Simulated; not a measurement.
## Single-point calculation of Al₃Pt₂ (part 2 of 2)

The same run, continued: Al₃Pt₂ (slab, 10 atoms in the cell); DFT, PBE, plane waves, PAW, spin-polarised; cutoff 420 eV, 9×9×1 k-mesh, Gaussian smearing of 0.1 eV, collinear spins. The structure derives from a Materials Project entry. Some settings of this run were made unusual or wrong on purpose.

Geometry of the input (Å; fractional positions):
```
4.2418  0.0000  0.0000
-2.1209  3.6735  0.0000
0.0000  0.0000  23.9261
Al 0.3333  0.6667  0.3135
Pt 0.6667  0.3333  0.3542
Al 0.0000  0.0000  0.3907
Pt 0.3333  0.6667  0.4272
Al 0.6667  0.3333  0.4679
Al 0.3333  0.6667  0.5321
Pt 0.6667  0.3333  0.5728
Al 0.0000  0.0000  0.6093
Pt 0.3333  0.6667  0.6458
Al 0.6667  0.3333  0.6865
```

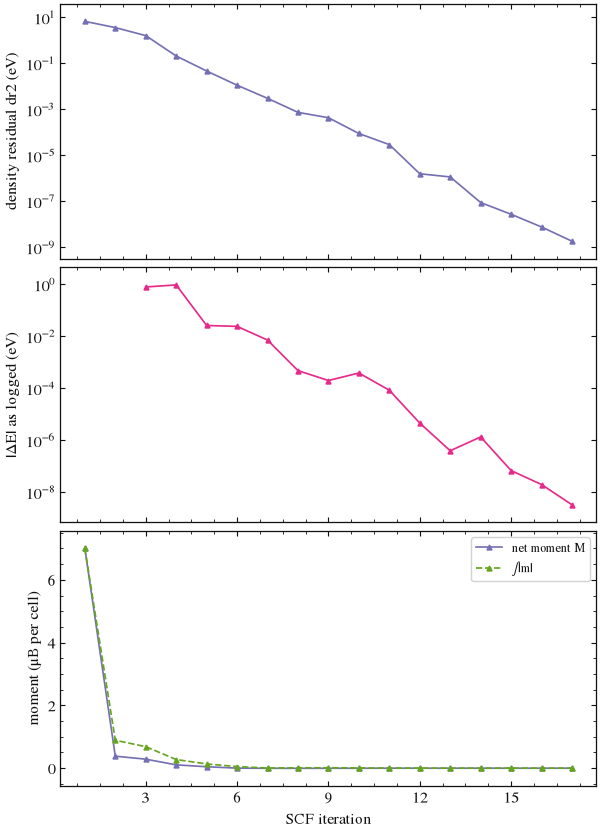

**Figure 1.** Convergence of the self-consistent field: density residual dr2, size of the energy change and magnetic moment against the SCF iteration. The residual falls at every step. The net moment goes from 7.0 to 0.0 μB per cell, and ∫|m| falls to zero.

```
WARN: the starting moments were not kept: the SCF closed with an absolute magnetisation of 7.9e-6 μB, where they sum to 7 μB in size (10 sites). That is at most 0.1 of that sum. Measured as dr2_m measures the in/out step, that magnetisation stands 1.6e-12 eV from none, at or under the dr2_threshold of 1.0e-7 eV: it is no larger than a step whose dr2_m would equal this threshold. The system may hold no moment; this SCF shows only that its start led to no more than that. To try another start: raise the starting moments (crystal.atoms[].spin, magnetization.per_species, magnetization.initial_magnetization, or on a non-collinear deck that types none of these the spinor_matrix: blocks that start its atoms; where the total moment is fixed, keep their sum and leave initial_magnetization as it is; typed ones take the place of any that the run laid by itself, positive ones on a crystal's lanthanoids without a Hubbard term where scf.initial_density.shell_occupations: [] is typed) or, if the notice of its spin-set hold's release reads "site moments contracting" or "site moments show no strong build", lengthen the hold (scf.mixing.spin_hold: { on: { confirm: 4 } }). Each may lead to a state that holds a moment. A second SCF, from the converged charge density, with the starting moments and any scf.initial_density.shell_occupations laid on it anew, would have followed, and was not run: the deck does not ask for one (magnetization.retry_lost_moments is false, the default). To let it run, set magnetization.retry_lost_moments: true and run the deck again, where that key's refused combinations let it; where memory then withholds it, that run's warning says so.
this state was not tested for a lower state beside it, because the mixer in use, unlike msr1, does not test its closes by its own steps (another_mixer; see scf.mixing.algorithm and scf.lower_state_search)
SCF converged after 17 iterations
Magnetization: 0.0000 μB (45.0000 up, 45.0000 down)
Absolute magnetization: 0.0000 μB (∫|ρ↑−ρ↓|, with the PAW one-centre terms)
Spin contamination: 0.0000 ħ² per cell (⟨S²⟩ above its minimum at these occupations)
Per-site moments (μB) at R_I (Å): [(4.11526021077122e-7, 1.0871970899595433), (-3.252689823149286e-7, 1.0724780810683185), (3.126474157580272e-8, 1.072478080736902), (-2.407173691455408e-7, 1.0358919832762898), (-4.9146239724600094e-8, 1.0358919832762905), (-4.9725908619427996e-8, 1.0358919832762898), (-2.3465965124311954e-7, 1.0358919832762905), (3.0200353377257525e-8, 1.0724780807369019), (-3.215754116934763e-7, 1.0724780810683185), (4.100400477736097e-7, 1.0871970899595438)]
Free energy (F): -53324.032035 eV
Harris-Foulkes:  -53324.032035 eV  (|F-HF|=4.15e-10)
Internal energy: -53324.020295 eV  (E = F + TS)
E sigma→0 (E₀):  -53324.026165 eV
Entropy (-TS):   -0.011740 eV (-1.174 meV/atom)
Fermi energy:    3.748188 eV
Dipole field:    D = 0.000005 V/Å  (p = 0.000010 e·Å, saw-weighted, corrected)
Work function:   Φ+ = 3.8550 eV   Φ− = 3.8551 eV
Levels:          The Fermi level and band energies are counted from a zero that moves with the ramp; work functions are not
--- Per-component energies (eV) ---
  E_band       = -1985.983260
  E_kinetic    = 2690.249897
  E_local      = -75211.647065  (includes V_loc(G=0)·N_el)
  E_nonlocal   = 851.317710
  E_hartree    = 36124.947077
  E_xc         = -1288.183221
  E_vxc        = -1388.577235  (∫ρ·V_xc dr)
  E_paw        = -40618.980487  (= ΣΔE_a)
  E_vpaw       = -1177.221012  (= ΣTr[D̂ρ^β])
  E_aug_tail   = 0.000774  (compensation charges beyond the density's cutoff)
  E_efield     = 0.000000  (sawtooth field / dipole correction)
  E_vefield    = 0.000000  (∫n·V_field dr)
  E_ewald      = 24128.275020
  E_smearing   = -0.011740  (= −TS)
  E_closure    = 0.000000  (closes the sum)
  Σ components = -53324.032035   (vs F -53324.032035, Δ=0.00e0)
--- Forces (eV/Å), atoms counted from 1 ---
  atom   1  Al     0.00000000     0.00000000     0.72422373
  atom   2  Pt    -0.00000000     0.00000000    -0.53618405
  atom   3  Al    -0.00000000    -0.00000000    -0.20379278
  atom   4  Pt     0.00000000     0.00000000     0.30851817
  atom   5  Al    -0.00000000     0.00000000    -0.29090308
  atom   6  Al     0.00000000    -0.00000000     0.29090483
  atom   7  Pt    -0.00000000    -0.00000000    -0.30852046
  atom   8  Al     0.00000000     0.00000000     0.20379257
  atom   9  Pt     0.00000000    -0.00000000     0.53618228
  atom  10  Al    -0.00000000    -0.00000000    -0.72422209
  max |Σ_I F_I| component: 8.68e-7 eV/Å
--- Band table (eV; the first three rows and the last of 24) ---
  k-point 0 ↑: bands = ["-95.3669", "-95.3669", "-95.1880", "-95.1879", "-49.6240", "-49.6230", "-49.5968", "-49.5968", "-49.5967", "-49.5967", "-49.4341", "-49.4341", "-49.4341", "-49.4341", "-49.3453", "-49.3453", "-6.9091", "-6.3633", "-4.2077", "-3.3906", "-2.1237", "-2.0645", "-2.0645", "-1.9654", "-1.9654", "-1.3560", "-1.3560", "-1.2843", "-1.2843", "-0.1097", "-0.0270", "-0.0270", "0.0612", "0.3056", "0.3056", "0.3725", "1.0835", "1.0835", "1.1064", "1.1064", "1.6512", "3.3705", "5.4045", "5.4045", "5.6480", "6.0787", "6.5554", "6.5554", "6.6371", "6.9922", "7.0832", "7.0832", "7.1964", "7.4940", "7.4940", "7.6258", "7.9421", "8.5233", "8.7425"]
  k-point 1 ↑: bands = ["-95.3669", "-95.3669", "-95.1880", "-95.1880", "-49.6242", "-49.6233", "-49.5971", "-49.5970", "-49.5970", "-49.5969", "-49.4340", "-49.4340", "-49.4340", "-49.4340", "-49.3451", "-49.3451", "-6.7567", "-6.2088", "-4.0971", "-3.2949", "-2.2982", "-2.1753", "-1.9792", "-1.8734", "-1.8681", "-1.3719", "-1.3387", "-1.3139", "-1.2371", "-0.1475", "-0.0475", "-0.0092", "0.1418", "0.2824", "0.3013", "0.3966", "0.8355", "1.0010", "1.0249", "1.1155", "1.8881", "3.3290", "4.5088", "4.8829", "4.9704", "5.7985", "5.8177", "5.9859", "6.3074", "6.6837", "6.9390", "7.1335", "7.1837", "7.4718", "7.8479", "7.9486", "7.9671", "8.6756", "8.8290"]
  k-point 2 ↑: bands = ["-95.3669", "-95.3669", "-95.1880", "-95.1880", "-49.6248", "-49.6240", "-49.5978", "-49.5977", "-49.5975", "-49.5974", "-49.4340", "-49.4340", "-49.4337", "-49.4337", "-49.3446", "-49.3446", "-6.3099", "-5.7571", "-3.7943", "-3.0651", "-2.5482", "-2.4166", "-1.8615", "-1.7420", "-1.6137", "-1.5293", "-1.2710", "-1.2077", "-1.1076", "-0.4224", "-0.0779", "0.0254", "0.1139", "0.2194", "0.3051", "0.4626", "0.6534", "0.8946", "0.9141", "1.0956", "2.1362", "2.5154", "3.1479", "3.9115", "3.9306", "4.5862", "4.6928", "5.4032", "6.4146", "6.5703", "6.6038", "6.9517", "7.2802", "7.5138", "7.8337", "8.0204", "8.2101", "8.3893", "9.0870"]
  k-point 11 ↓: bands = ["-95.3669", "-95.3669", "-95.1880", "-95.1880", "-49.6259", "-49.6259", "-49.6001", "-49.5999", "-49.5982", "-49.5982", "-49.4337", "-49.4337", "-49.4330", "-49.4330", "-49.3436", "-49.3436", "-3.6761", "-3.6761", "-3.3007", "-3.2388", "-2.9288", "-2.9288", "-2.0882", "-2.0882", "-1.6772", "-1.6772", "-1.5483", "-0.8354", "-0.6251", "-0.4269", "-0.4269", "-0.1421", "0.0895", "0.1850", "0.3045", "0.3045", "0.5580", "0.5580", "0.6240", "0.8582", "0.8583", "1.1364", "1.5761", "1.5761", "2.8718", "2.8718", "4.1516", "4.3997", "4.3997", "4.5835", "7.2078", "7.4357", "7.4357", "8.0404", "8.5889", "9.4053", "9.4053", "9.8745", "9.8745"]
```

Outcome:

- outcome: converged
- electrons treated: 90
- free energy: −53324.0320 eV
- Fermi energy: 3.748 eV
- gap on the k-point mesh: none (metallic)
- net moment of the cell: 0.00 μB
- integrated absolute moment: 0.00 μB
- largest force (length of the vector): 0.724 eV/Å
- hardware: 2 threads of Arm Neoverse V2, 24 GiB of memory available, shared host
- wall time: 39 s (CPU time 78 s)
- peak memory: 0.79 GiB

Remarks:

A setting was made wrong on purpose: a spin that needn't suit the system (`magnetization`). It hardly changed the energy here: the run converged to that of the sound run within 1 meV per atom. The program warns: starting moments were lost or changed; no lower state was ruled out.
